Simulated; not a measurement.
System: LuTe, space group Fm-3m (No. 225).

Starting cell:
```cif
data_structure
_symmetry_space_group_name_H-M 'P 1'
_symmetry_Int_Tables_number 1
_cell_length_a 4.2151
_cell_length_b 4.2151
_cell_length_c 4.2151
_cell_angle_alpha 60.000
_cell_angle_beta 60.000
_cell_angle_gamma 60.000
_cell_volume 52.95
loop_
_atom_site_label
_atom_site_type_symbol
_atom_site_fract_x
_atom_site_fract_y
_atom_site_fract_z
_atom_site_occupancy
Lu1 Lu 0.00000 0.00000 0.00000 1
Te1 Te 0.50000 0.50000 0.50000 1
```

Input of one of the runs behind the figure:
```
crystal:
  lattice:
    - [0.0, 2.9805, 2.9805]
    - [2.9805, 0.0, 2.9805]
    - [2.9805, 2.9805, 0.0]
  atoms:
    - { symbol: Lu, position: [0.0, 0.0, 0.0] }
    - { symbol: Te, position: [0.5, 0.5, 0.5] }
kpoints:
  mp_grid: { grid: [10, 10, 10] }
  band_path:
    path:
      - [0.0, 0.0, 0.0]
      - [0.5, 0.0, 0.5]
      - [0.625, 0.25, 0.625]
      - [0.375, 0.375, 0.75]
      - [0.0, 0.0, 0.0]
      - [0.5, 0.5, 0.5]
      - [0.5, 0.25, 0.75]
      - [0.5, 0.0, 0.5]
    npoints: 8
scf:
  occupations: { method: fermi_dirac, width: 0.03 }
hamiltonian:
  xc: pbe
  pseudopotentials: { kind: paw }
output:
  forces: true
  stress: true
  eigenvalues: true
  efg: { contact_densities: true }
  populations: true
  bader: true
  dos: { projected: true, de: 0.2, e_range: [-14, 8] }
```

Calculation: periodic Kohn-Sham DFT of a crystal at fixed atoms, scaled to the stated factor times the given cell; pressure positive in compression. Level: PBE.

method frozen-core PAW; relativity scalar; k mesh 10×10×10; occupations Fermi–Dirac; smearing width 0.03 eV; wave cutoff 420 eV; PAW set soft_2.

V(given) is 26.48 Å³/atom.

Describe the result: the pressure against V/V(given). The V/V(given) takes the values 0.941, 0.970, 1.000, 1.030, 1.060.

The pressure falls from 8.468 GPa at V/V(given) 0.941 to −0.937 GPa at 1.060, and changes sign near 1.044. The volume at zero pressure from a fit of the pressures is 27.6 Å³/atom. The bulk modulus from that fit is 63.3 GPa.

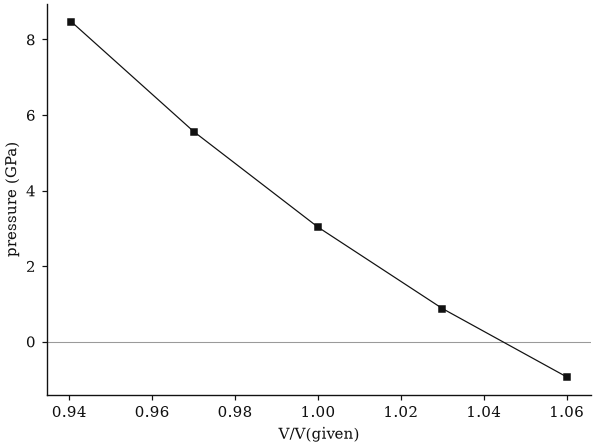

Keep in mind: no spin-orbit coupling on heavy atoms.

Run times: 4 timed runs behind this (inputs of 2 atoms) took 7.1 to 24 s of wall time each, on one thread (processor not recorded). The program was a development build.
